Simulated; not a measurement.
Cell and atoms:

```yaml
crystal:
  lattice:
    - [3.79800, 0.00000, 0.00000]
    - [-1.89900, 3.28916, 0.00000]
    - [0.00000, 0.00000, 6.19200]
  atoms:
    - { symbol: Zr, position: [0.00000, 0.00000, 0.00000] }
    - { symbol: Se, position: [0.33333, 0.66667, 0.25000] }
    - { symbol: Se, position: [0.66667, 0.33333, 0.75000] }
```

### Work out the structure from the coordinates.

Chemical formula ZrSe₂. The lattice is primitive hexagonal and the space group P-3m1 (No. 164). The prototype is cadmium iodide (CdI₂, 1T) type. With Z = 1, the cell contains 1 Zr, 2 Se. The Zr atoms are each bonded to six Se in an octahedral arrangement at 2.68 Å. Each Se has three Zr in a trigonal pyramidal arrangement at 2.68 Å. Some metal-metal contacts may not be counted. The contacts within bonding distance build ZrSe2 layers parallel to (001).

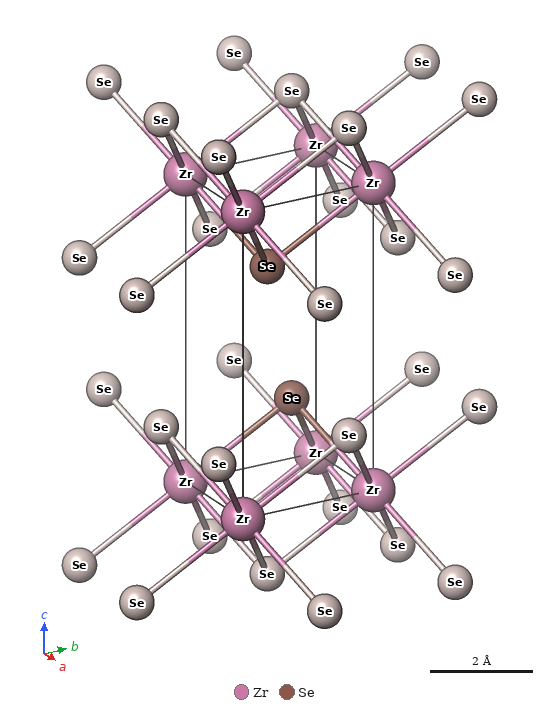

Ball-and-stick model, viewed slightly off an axis. The parallelepiped is the conventional unit cell. Bonds that leave the box are completed with the atoms at their other ends, in fainter colours.

The model was built from a structure based on an entry of the Crystallography Open Database. Earlier steps of the study may have refined or changed the cell and positions. It was the input of a calculation with the program.

Time and hardware: the PBE+D3(BJ) single point behind this (3 atoms in its input) took 1.1 s (wall time) on 2 threads of Arm Neoverse V2, with a peak memory of 0.37 GiB. The command was `dft run input.yaml --threads 2 --pin off --max-ram 5120MiB --backend cpu --events-out ev --progress --plain --runs-dir out`. The host was shared, so the time is rough. The program was a development build.
